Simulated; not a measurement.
**Single-point calculation, with input and output: Ge$_{16}$H$_{7}$CF (part 2 of 2)**

Continued. System: Ge$_{16}$H$_{7}$CF (slab, 25 atoms in the cell). Method: DFT PBE+D3(BJ), scalar-relativistic, plane waves, PAW, no spin polarisation; cutoff 420 eV, 3×3×1 k-mesh, Gaussian smearing of 0.1 eV. The structure derives from an entry of the Crystallography Open Database. It belongs to a series of runs on one base structure; here: the whole at its places in the relaxed adsorbed structure.

## Output, continued
```
  k-point 1: bands = ["-27.1349", "-25.8484", "-25.7840", "-25.7718", "-25.6685", "-25.6407", "-25.6269", "-25.6039", "-25.5928", "-25.5129", "-25.4940", "-25.3400", "-25.3359", "-25.3292", "-25.3113", "-25.3032", "-25.2975", "-25.2833", "-25.2798", "-25.2735", "-25.2460", "-25.2404", "-25.2400", "-25.2264", "-25.2186", "-25.2056", "-25.2017", "-25.1936", "-25.1819", "-25.1791", "-25.1758", "-25.1620", "-25.1429", "-25.1387", "-25.1329", "-25.1315", "-25.1269", "-25.1229", "-25.1188", "-25.1159", "-25.1131", "-25.1103", "-25.1079", "-25.1066", "-25.0966", "-25.0903", "-25.0875", "-25.0826", "-25.0784", "-25.0677", "-25.0654", "-25.0620", "-25.0561", "-25.0504", "-25.0357", "-25.0314", "-25.0276", "-25.0132", "-24.9965", "-24.9930", "-24.9900", "-24.9679", "-24.9642", "-24.9570", "-24.9464", "-24.9444", "-24.9431", "-24.9265", "-24.9224", "-24.8992", "-24.8890", "-24.6698", "-24.6677", "-24.6628", "-24.6515", "-24.6264", "-24.6258", "-24.6136", "-24.6042", "-24.6007", "-24.5913", "-14.4578", "-12.4411", "-11.5942", "-11.2514", "-10.9325", "-10.8243", "-10.4650", "-9.9918", "-9.7595", "-9.2861", "-8.9349", "-8.7852", "-8.5442", "-8.4950", "-7.9920", "-7.5770", "-7.3922", "-7.2449", "-6.5528", "-5.6351", "-5.4922", "-5.0791", "-4.7003", "-4.6736", "-4.4871", "-4.1669", "-3.8289", "-3.5784", "-3.4935", "-3.3012", "-3.1936", "-2.9072", "-2.8514", "-2.7617", "-2.5929", "-2.0713", "-1.7678", "-1.5912", "-1.4413", "-1.0794", "-0.3664", "-0.0709", "0.8450", "0.9684", "1.1233", "1.1554", "1.4629", "1.6539", "1.8861", "1.9733", "2.1637", "2.6823", "2.7157", "2.8007", "2.9422", "3.1924", "3.2333", "3.2904", "3.3101", "3.4954", "3.6178", "3.6668", "3.8448", "3.8865", "3.9807"]
  k-point 2: bands = ["-27.1349", "-25.8484", "-25.7840", "-25.7718", "-25.6685", "-25.6409", "-25.6277", "-25.6038", "-25.5928", "-25.5119", "-25.4929", "-25.3449", "-25.3401", "-25.3194", "-25.3091", "-25.3023", "-25.2988", "-25.2821", "-25.2786", "-25.2677", "-25.2622", "-25.2370", "-25.2305", "-25.2250", "-25.2187", "-25.2154", "-25.2086", "-25.1912", "-25.1881", "-25.1744", "-25.1708", "-25.1581", "-25.1480", "-25.1384", "-25.1356", "-25.1337", "-25.1297", "-25.1257", "-25.1214", "-25.1154", "-25.1117", "-25.1083", "-25.1044", "-25.0996", "-25.0958", "-25.0916", "-25.0889", "-25.0805", "-25.0742", "-25.0698", "-25.0630", "-25.0613", "-25.0557", "-25.0455", "-25.0411", "-25.0354", "-25.0280", "-25.0136", "-25.0068", "-24.9881", "-24.9867", "-24.9679", "-24.9648", "-24.9555", "-24.9493", "-24.9432", "-24.9422", "-24.9259", "-24.9221", "-24.8971", "-24.8886", "-24.6681", "-24.6674", "-24.6627", "-24.6572", "-24.6260", "-24.6254", "-24.6125", "-24.6063", "-24.5978", "-24.5917", "-14.4579", "-12.4301", "-11.6081", "-11.3033", "-10.8735", "-10.8191", "-10.4827", "-9.8705", "-9.8371", "-9.2800", "-8.9444", "-8.7913", "-8.6261", "-8.5414", "-7.9026", "-7.5542", "-7.4892", "-7.1563", "-6.5578", "-5.6260", "-5.4889", "-5.0616", "-4.7093", "-4.6071", "-4.5969", "-3.9733", "-3.9322", "-3.4459", "-3.3983", "-3.2851", "-3.2112", "-3.0539", "-2.9589", "-2.7667", "-2.6299", "-2.0547", "-1.9226", "-1.4735", "-1.4028", "-1.1541", "-0.4818", "-0.0520", "0.7068", "1.0158", "1.0483", "1.2986", "1.5143", "1.7445", "1.9192", "2.0916", "2.2976", "2.3366", "2.5850", "2.7541", "2.9424", "3.1389", "3.2775", "3.3244", "3.3926", "3.5717", "3.5983", "3.6993", "3.8063", "3.9005", "3.9398"]
  k-point 4: bands = ["-27.1349", "-25.8484", "-25.7840", "-25.7718", "-25.6685", "-25.6409", "-25.6277", "-25.6038", "-25.5928", "-25.5119", "-25.4929", "-25.3451", "-25.3399", "-25.3190", "-25.3094", "-25.3029", "-25.2979", "-25.2828", "-25.2780", "-25.2677", "-25.2623", "-25.2375", "-25.2299", "-25.2249", "-25.2189", "-25.2154", "-25.2088", "-25.1913", "-25.1879", "-25.1745", "-25.1705", "-25.1582", "-25.1479", "-25.1387", "-25.1357", "-25.1335", "-25.1294", "-25.1258", "-25.1216", "-25.1151", "-25.1124", "-25.1079", "-25.1043", "-25.1000", "-25.0956", "-25.0918", "-25.0885", "-25.0804", "-25.0737", "-25.0701", "-25.0631", "-25.0610", "-25.0560", "-25.0462", "-25.0407", "-25.0354", "-25.0280", "-25.0135", "-25.0070", "-24.9880", "-24.9868", "-24.9679", "-24.9648", "-24.9555", "-24.9493", "-24.9432", "-24.9422", "-24.9259", "-24.9221", "-24.8971", "-24.8886", "-24.6681", "-24.6674", "-24.6627", "-24.6572", "-24.6260", "-24.6253", "-24.6125", "-24.6063", "-24.5978", "-24.5917", "-14.4579", "-12.4302", "-11.6083", "-11.3035", "-10.8737", "-10.8187", "-10.4819", "-9.8743", "-9.8328", "-9.2874", "-8.9264", "-8.7923", "-8.6211", "-8.5599", "-7.8958", "-7.5526", "-7.4988", "-7.1576", "-6.5520", "-5.6288", "-5.4852", "-5.0642", "-4.7096", "-4.6091", "-4.5951", "-3.9730", "-3.9322", "-3.4446", "-3.3949", "-3.2833", "-3.2105", "-3.0574", "-2.9628", "-2.7662", "-2.6282", "-2.0555", "-1.9189", "-1.4720", "-1.4033", "-1.1536", "-0.4823", "-0.0548", "0.7065", "1.0135", "1.0509", "1.2957", "1.5127", "1.7418", "1.9231", "2.0944", "2.3013", "2.3441", "2.5705", "2.7327", "2.9661", "3.1608", "3.2757", "3.3289", "3.3832", "3.5726", "3.6037", "3.7057", "3.8091", "3.8911", "3.9360"]
```

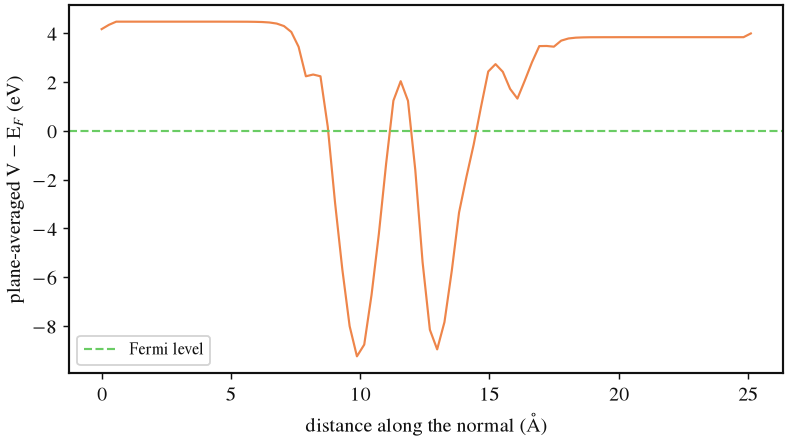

**Figure 1.** Plane average of the electrostatic potential energy of an electron across the cell, from the Fermi level. The vacuum level lies 3.83 eV above the Fermi level on the upper side and 4.47 eV on the lower.

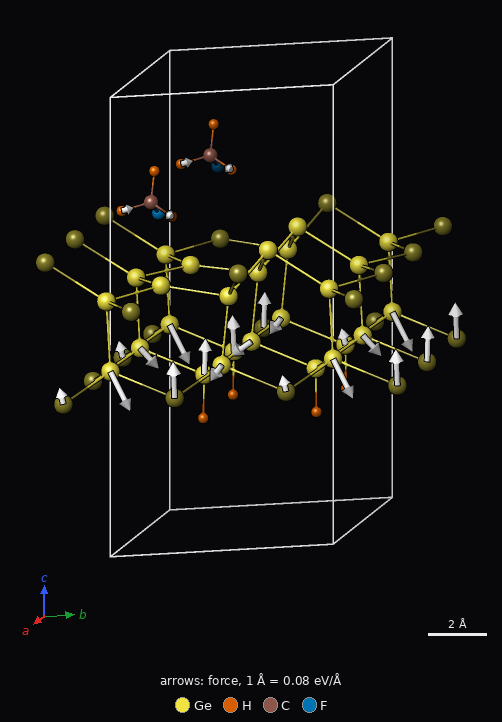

**Figure 2.** Forces on the atoms as white arrows (ball-and-stick view of the cell of the calculation, with the vacuum cut short, seen slightly off an axis; neighbours outside the cell are drawn fainter); the smallest are left out. The largest act on Ge8 (0.13 eV/Å); Ge1, Ge3 (0.11 eV/Å); Ge5, Ge6 (0.08 eV/Å); Ge7 (0.06 eV/Å), among others. Atoms are counted from 1 in the order of the input and aren't labelled in the picture. The geometry is not a stationary point of this energy.

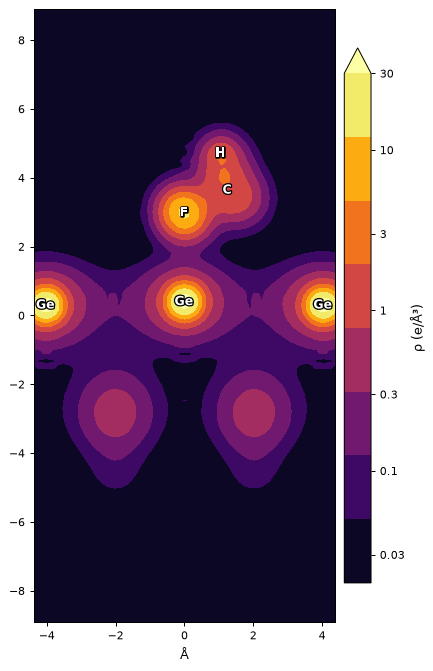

**Figure 3.** Valence electron density on the (010) plane of the calculation cell, a cut from vacuum to vacuum. The section cuts through Ge, C, F and H sites. C–H (1.10 Å): ρ at the midpoint is about 2 e/Å³. C–F (1.42 Å): ρ is about 1.9 e/Å³ halfway. The density dies away to nearly zero in the vacuum. In a PAW calculation such maps are meaningful between the atoms, not at the nuclei.

The run was set up as follows.

## Input
```yaml
crystal:
  lattice:
    - [8.0601468051, 0.0, 0.0]
    - [-4.0300734025, 6.9802918914, 0.0]
    - [0.0, 0.0, 25.3944764426]
  atoms:
    - { symbol: Ge, position: [0.6666666667, 0.3333333333, 0.3752784596] }
    - { symbol: Ge, position: [0.6666666667, 0.8333333333, 0.3752784596] }
    - { symbol: Ge, position: [0.1666666667, 0.3333333333, 0.3752784596] }
    - { symbol: Ge, position: [0.1666666667, 0.8333333333, 0.3752784596] }
    - { symbol: Ge, position: [0.5, 0.5, 0.4076727202] }
    - { symbol: Ge, position: [0.5, 0.0, 0.4076727202] }
    - { symbol: Ge, position: [0.0, 0.5, 0.4076727202] }
    - { symbol: Ge, position: [0.0, 0.0, 0.4076727202] }
    - { symbol: Ge, position: [0.0177494619, 0.5356208634, 0.5052547234] }
    - { symbol: Ge, position: [-0.0101280911, -0.0208498858, 0.5059990325] }
    - { symbol: Ge, position: [0.5178097529, 0.5352124214, 0.5055226149] }
    - { symbol: Ge, position: [0.4886996397, -0.0205833737, 0.5063934329] }
    - { symbol: Ge, position: [0.8317293932, 0.6626869986, 0.5557465991] }
    - { symbol: Ge, position: [0.8414664109, 0.1843127174, 0.5147829341] }
    - { symbol: Ge, position: [0.3310803638, 0.6624624226, 0.555585052] }
    - { symbol: Ge, position: [0.3420038428, 0.1844936836, 0.5108606671] }
    - { symbol: H, position: [0.6636661518, 0.3273844308, 0.3139426417] }
    - { symbol: H, position: [0.6684508925, 0.8369430383, 0.3138318823] }
    - { symbol: H, position: [0.1638835767, 0.3276770284, 0.3139445379] }
    - { symbol: H, position: [0.1683759551, 0.8371084926, 0.3139410506] }
    - { symbol: C, position: [-0.0048588382, 0.1814575496, 0.6423476551] }
    - { symbol: F, position: [-0.1657133567, 0.1713729321, 0.6165670823] }
    - { symbol: H, position: [0.1240829229, 0.3103049942, 0.6282215544] }
    - { symbol: H, position: [-0.0248766526, 0.1908505725, 0.6847062086] }
    - { symbol: H, position: [-0.0007269002, 0.0507127457, 0.632684899] }
basis:
  ecutwfc: 420
kpoints:
  mp_grid: { grid: [3, 3, 1] }
hamiltonian:
  xc: pbe
  dispersion: d3bj
scf:
  occupations: { method: gaussian, width: 0.1 }
output:
  forces: true
  eigenvalues: true
  write_density: true
  volumetric_format: npy
efield:
  axis: 3
  dipole_correction: true
  ramp_width: 0.04
```

Launch command:
```bash
dft run input.yaml --threads 4 --pin off --max-ram 10240MiB --backend cpu --events-out ev --progress --plain --runs-dir out
```

## Key numbers

| quantity | value |
| --- | --- |
| outcome | converged |
| electrons treated | 242 |
| free energy | −69889.4065 eV |
| vacuum level above the Fermi level, top face | 3.83 eV |
| vacuum level above the Fermi level, bottom face | 4.47 eV |
| Fermi energy | −0.774 eV |
| gap on the k-point mesh | 0.10 eV |
| work function (upper face) | 3.83 eV |
| largest force (length of the vector) | 0.129 eV/Å |
| hardware | 4 threads of AMD EPYC (Zen 5), 32 GiB of memory available, shared host |
| wall time | 10 s (CPU time 40 s) |
| peak memory | 3.8 GiB |
